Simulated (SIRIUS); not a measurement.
# Energy of In along an even scaling of the cell

System: In (I4/mmm, 1 atom in the cell).
Method: Kohn-Sham DFT of a periodic cell, PBEsol, dojo-sr-pbesol-0.4.1-standard, no spin polarisation (SIRIUS 7.12.0).

The 7 runs differ only in the geometry, by an even scaling of the cell at fixed fractional positions. The structure derives from an entry of the Crystallography Open Database.

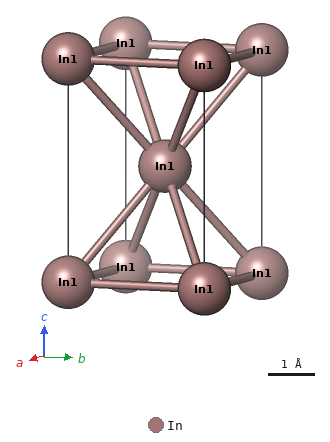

Figure 1. The structure of run 4 (ball-and-stick view of the cell 2 times as large as that of the calculation, set on its symmetry axes, seen slightly off an axis; atoms are numbered from 1 in the order of the input).

**Input of run 4**
```
{
  "control": {
    "processing_unit": "cpu",
    "verbosity": 2,
    "num_bands_to_print": 13,
    "print_forces": true,
    "print_stress": true
  },
  "parameters": {
    "electronic_structure_method": "pseudopotential",
    "xc_functionals": ["XC_GGA_X_PBE_SOL", "XC_GGA_C_PBE_SOL"],
    "gk_cutoff": 8.4,
    "pw_cutoff": 16.8,
    "ngridk": [11, 11, 11],
    "shiftk": [0, 0, 0],
    "smearing": "fermi_dirac",
    "smearing_width": 0.0018374661,
    "num_bands": 13,
    "num_mag_dims": 0,
    "num_dft_iter": 100,
    "energy_tol": 1e-08,
    "density_tol": 1e-06
  },
  "iterative_solver": {
    "type": "davidson",
    "min_tolerance": 1e-10
  },
  "mixer": {
    "type": "anderson",
    "beta": 0.7,
    "max_history": 8
  },
  "settings": {
    "tol_ne": 1e-10,
    "pseudo_grid_cutoff": 6.5
  },
  "unit_cell": {
    "lattice_vectors": [
      [-3.071693123795, 3.071693123795, 4.674615514487],
      [3.071693123795, -3.071693123795, 4.674615514487],
      [3.071693123795, 3.071693123795, -4.674615514487]
    ],
    "atom_coordinate_units": "lattice",
    "atom_types": ["In"],
    "atom_files": {
      "In": "In.json"
    },
    "atoms": {
      "In": [
        [0.0, 0.0, 0.0]
      ]
    }
  }
}
```

Command:
```bash
upf_to_json In.upf
OMP_NUM_THREADS=1 sirius.scf --input=sirius.json --output=out.json --task=0
```

Lattice vectors (Å) and fractional positions of run 4:
```
  -1.625470    1.625470    2.473700
   1.625470   -1.625470    2.473700
   1.625470    1.625470   -2.473700
In  0.000000  0.000000  0.000000
```

Run 5 has the same physical settings and fractional positions; its lattice vectors (Å) are:
```
  -1.636235    1.636235    2.490083
   1.636235   -1.636235    2.490083
   1.636235    1.636235   -2.490083
```

**Results, with one run withheld**

| run | volume per atom (Å³) | free energy per atom, from the lowest run given (meV) | pressure (GPa) |
| --- | --- | --- | --- |
| 1 | 24.575 | 6.11 | 2.00 |
| 2 | 25.098 | 1.38 | 0.91 |
| 3 | 25.621 | 0.00 | −0.05 |
| 4 | 26.144 | 1.56 | −0.90 |
| 5 | 26.666 | ? | ? |
| 6 | 27.189 | 12.15 | −2.30 |
| 7 | 27.712 | 20.60 | −2.88 |

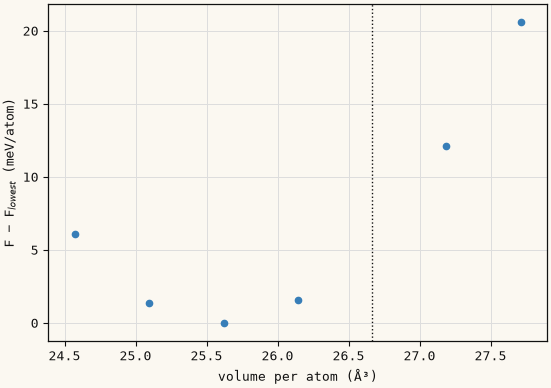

Figure 2. Free energy per atom of the runs given; the dotted line marks run 5.

What should run 5 give?

A cubic polynomial in V^(−2/3) (the Birch–Murnaghan form), fitted to the 6 runs given, misses them by under 0.01 meV per atom. With x = V^(−2/3) − 0.11389 Å⁻², it reads F = 0.93423 − 1494.7 x + 5.9007e+05 x² + 3.1552e+06 x³ (meV per atom). At run 5 it gives 5.71 meV per atom, and the run itself gives 5.71. The slope of the fit gives a pressure −dF/dV of −1.64 GPa there, and the run prints −1.64 GPa. The fit has its minimum at 25.594 Å³ per atom, where V d²F/dV² gives 44.4 GPa. Cell shape and fractional positions are held, so this is the stiffness under even scaling; the relaxed bulk modulus wasn't computed.

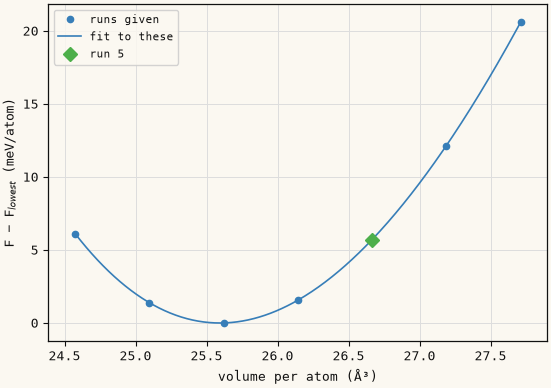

Figure 3. The fit and the withheld run.

**Some lines of the output (run 5)**
```
[...]
[find] Free energy (E-TS)             :     -66.29754510 (Ha),    -132.59509019 (Ry)
[find] Efermi                         :       0.37191401
[find] Total energy                   :     -66.29739539 (Ha),    -132.59479078 (Ry)
[find] Free energy (E-TS)             :     -66.29754516 (Ha),    -132.59509032 (Ry)
[find] Efermi                         :       0.37191411
[find] Total energy                   :     -66.29739542 (Ha),    -132.59479084 (Ry)
[find] Free energy (E-TS)             :     -66.29754519 (Ha),    -132.59509038 (Ry)
[find] Efermi                         :       0.37191422
[find] Total energy                   :     -66.29739543 (Ha),    -132.59479086 (Ry)
[find] Free energy (E-TS)             :     -66.29754520 (Ha),    -132.59509041 (Ry)
[find] Efermi                         :       0.37191429
[find] Total energy                   :     -66.29739544 (Ha),    -132.59479087 (Ry)
[find] Free energy (E-TS)             :     -66.29754521 (Ha),    -132.59509042 (Ry)
[find] Efermi                         :       0.37191428
```

Cost: 7 timed runs behind this (PBEsol single point) took 49 to 58 s of wall time each (median 55 s), on one thread of Intel Xeon Platinum 8375C (Ice Lake). The hosts were shared with other jobs, which can slow a run.
